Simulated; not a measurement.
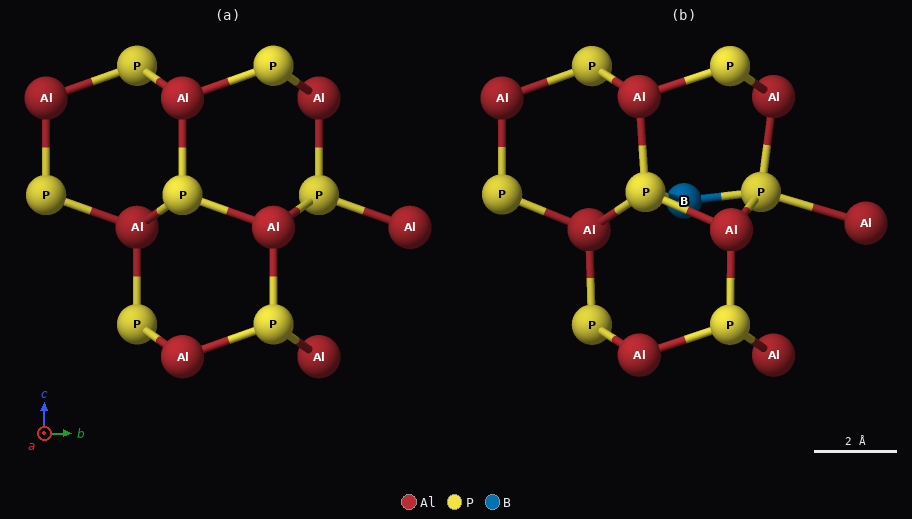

Left: perfect AlP. Right: the same region with one point defect, after relaxing the atoms in a supercell of 16 sites. The picture is a ball-and-stick view of the atoms within 5.2 Å of one point, in a slice 5.0 Å thick across the line of sight, seen along the a axis.

Level of theory: DFT PBE, scalar-relativistic, plane waves, PAW. Settings: plane-wave cutoff 420 eV; k-point mesh 1 × 1 × 1; occupations gaussian; smearing width 0.01 eV; collinear spin. The cell is small and the k-mesh coarse, so the numbers are rough. The axes drawn are those of the host's conventional cell.

What kind of defect was made?

Answer. An extra boron atom is put between the host's atoms (an interstitial).

The charge state of the cell is 0.

What does the relaxation do around it?

Answer. The B atom starts with 3 Al at 2.52 Å, 6 P at 2.57 to 2.96 Å around its place and ends with 3 P at 1.91 Å. Of the host's atoms, a phosphorus atom moves furthest from its site, by 1.26 Å. The B atom itself moves about 1.40 Å from where it was put, the exact value depending on how a shift of the host is counted. The cell's net moment is 1.00 μB. Relaxing the atoms from the host's sites lowers the energy by 2.55 eV. At a tolerance of 0.02 Å the relaxed supercell has space group P3m1.

Wall-clock times, where recorded: PBE single point (16 atoms), 7.7 s; PBE relaxation (17 atoms), 3 min. They ran on 4 threads of Intel Xeon at 2.5 GHz (Skylake/Cascade Lake). Launch command: `dft run input.yaml --threads 4 --pin off --max-ram 10240MiB --backend cpu --events-out ev --progress --plain --runs-dir out`. Each time covers all that its run computed. The machines were shared with other jobs. The program was a development build.
